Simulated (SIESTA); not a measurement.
# Energy of VClO along an even scaling of the cell

System: VClO (Pmmn, 6 atoms in the cell).
Method: Kohn-Sham DFT of a periodic cell, LDA, PseudoDojo 0.4 standard, converted to PSML, spin-polarised (SIESTA 5.4.2).

The 7 runs differ only in the geometry, by an even scaling of the cell at fixed fractional positions. The structure derives from an entry of the Crystallography Open Database.

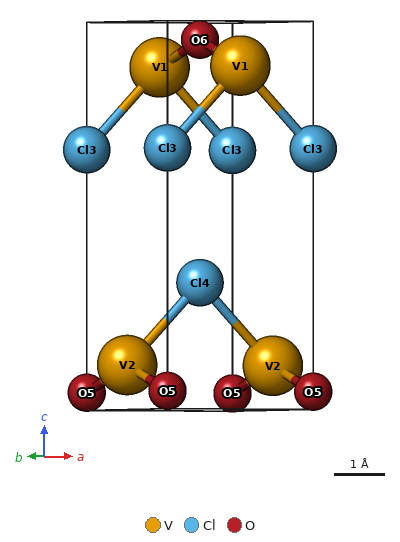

Figure 1. The structure of run 4 (ball-and-stick view of the cell of the calculation, seen at an oblique angle; atoms are numbered from 1 in the order of the input).

### Input of run 4
```
SystemName                      VClO
SystemLabel                     VClO
NumberOfSpecies                 3
NumberOfAtoms                   6
%block ChemicalSpeciesLabel
  1  23 V
  2  17 Cl
  3   8 O
%endblock ChemicalSpeciesLabel

LatticeConstant                 1.0 Ang
%block LatticeVectors
     3.3000000000     0.0000000000     0.0000000000
     0.0000000000     3.7800000000     0.0000000000
     0.0000000000     0.0000000000     7.9100000000
%endblock LatticeVectors
AtomicCoordinatesFormat         Fractional
%block AtomicCoordinatesAndAtomicSpecies
     0.5000000000     0.0000000000     0.8852000000  1  V
     0.0000000000     0.5000000000     0.1148000000  1  V
     0.0000000000     0.0000000000     0.6721000000  2  Cl
     0.5000000000     0.5000000000     0.3279000000  2  Cl
     0.0000000000     0.0000000000     0.0458000000  3  O
     0.5000000000     0.5000000000     0.9542000000  3  O
%endblock AtomicCoordinatesAndAtomicSpecies

%block kgrid.MonkhorstPack
    6   0   0  0.0
    0   5   0  0.0
    0   0   3  0.0
%endblock kgrid.MonkhorstPack
XC.Functional                   LDA
XC.Authors                      PW92
PAO.BasisSize                   DZP
PAO.EnergyShift                 0.003 Ry
Mesh.Cutoff                     800 Ry
Spin                            polarized
%block DM.InitSpin
    1   2.000
    2   2.000
    3   0.000
    4   0.000
    5   0.000
    6   0.000
%endblock DM.InitSpin
OccupationFunction              FD
ElectronicTemperature           0.05 eV
MaxSCFIterations                200
SCF.MustConverge                false
SCF.Mixer.Method                Pulay
SCF.Mixer.Weight                0.1
SCF.Mixer.History               10
SCF.DM.Tolerance                5.0e-05
SCF.H.Tolerance                 1.0e-03 eV
WriteForces                     true
Charge.Mulliken                 end
%block PAO.Basis
  V 5
  n=3 0 2
    3.003 0.000
  n=4 0 2
    8.378 0.000
  n=3 1 2
    3.387 0.000
  n=4 1 1
    8.378
  n=3 2 2
    5.749 0.000
%endblock PAO.Basis
```

Command:
```bash
siesta < VClO.fdf > VClO.out 2>&1
```

Run 6 differs from it as follows:
```diff
-     3.3000000000     0.0000000000     0.0000000000
-     0.0000000000     3.7800000000     0.0000000000
-     0.0000000000     0.0000000000     7.9100000000
+     3.3434260326     0.0000000000     0.0000000000
+     0.0000000000     3.8297425464     0.0000000000
+     0.0000000000     0.0000000000     8.0140908842
```

### Results, with one run withheld

```tsv
run	volume per atom (Å³)	free energy per atom, from the lowest run given (meV)	pressure (GPa)
1	15.458	2.13	2.49
2	15.787	0.00	−0.36
3	16.116	3.41	−2.90
4	16.445	11.72	−5.15
5	16.774	24.44	−7.20
6	17.103	?	?
7	17.432	61.30	−10.62
```

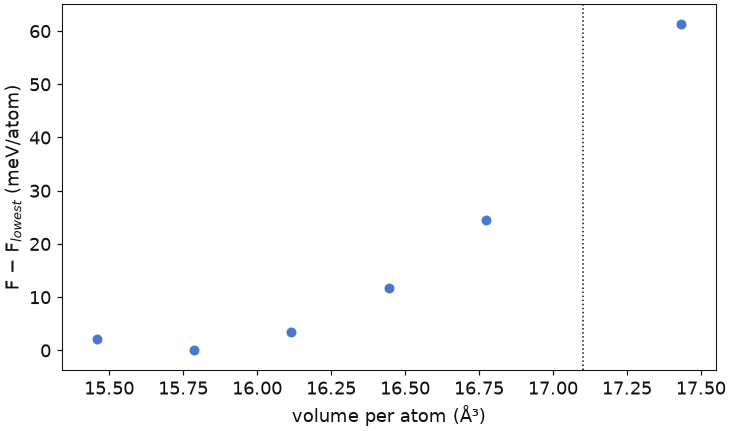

Figure 2. Free energy per atom of the runs given; the dotted line marks run 6.

Fit the runs given and predict run 6.

A cubic polynomial in V^(−2/3) (the Birch–Murnaghan form), fitted to the 6 runs given, misses them by at most 0.01 meV per atom. With x = V^(−2/3) − 0.15546 Å⁻², it reads F = 7.8632 − 4218.7 x + 5.6054e+05 x² + 6.4958e+05 x³ (meV per atom). At run 6 it gives 41.11 meV per atom, and the run itself gives 41.11. The slope of the fit gives a pressure −dF/dV of −9.01 GPa there, and the run prints −9.01 GPa. The fit has its minimum at 15.743 Å³ per atom, where V d²F/dV² gives 130 GPa. Cell shape and fractional positions are held, so this is the stiffness under even scaling; the relaxed bulk modulus wasn't computed and can be far lower in a crystal of layers, chains or molecules like this one.

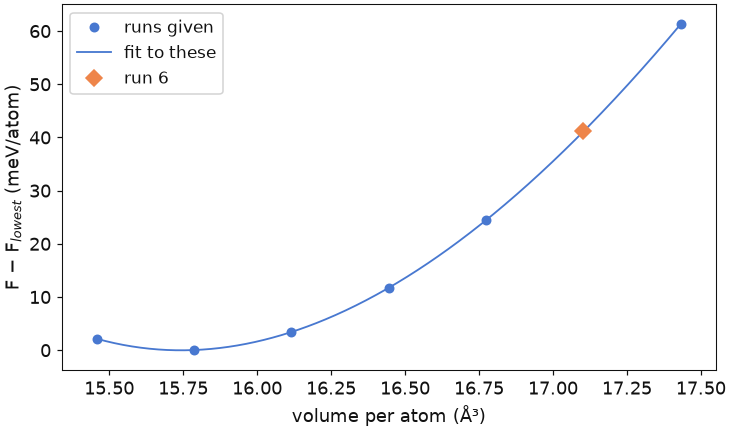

Figure 3. The fit and the withheld run.

### Some lines of the output (run 6)
```
[...]
outcell: Cell volume (Ang**3)        :    102.6161
stepf: Fermi-Dirac step function
siesta: Etot    =     -5800.410477
siesta: FreeEng =     -5800.463430
        iscf     Eharris(eV)        E_KS(eV)     FreeEng(eV)     dDmax    Ef(eV) dHmax(eV)
siesta: E_KS(eV) =            -5809.8915
siesta: E_KS - E_eggbox =     -5809.8915
siesta: Etot    =     -5809.891493
siesta: FreeEng =     -5809.947912
siesta:         Fermi =      -5.705554
siesta: Cell volume =        102.616114 Ang**3
    Orbital volume contribution        =           4.054128 eV
```

Notes: Points of doubt noted for this run: mulliken charges of long orbitals. With a small basis of atomic orbitals these values can differ much from converged plane-wave results.

Time and hardware: 7 timed runs behind this (LDA single point; inputs of 6 atoms) took 97 s to 1.8 min of wall time each (median 1.7 min), on one thread of AMD EPYC 9R45 (Zen 5). The hosts were shared with other jobs, which can slow a run.
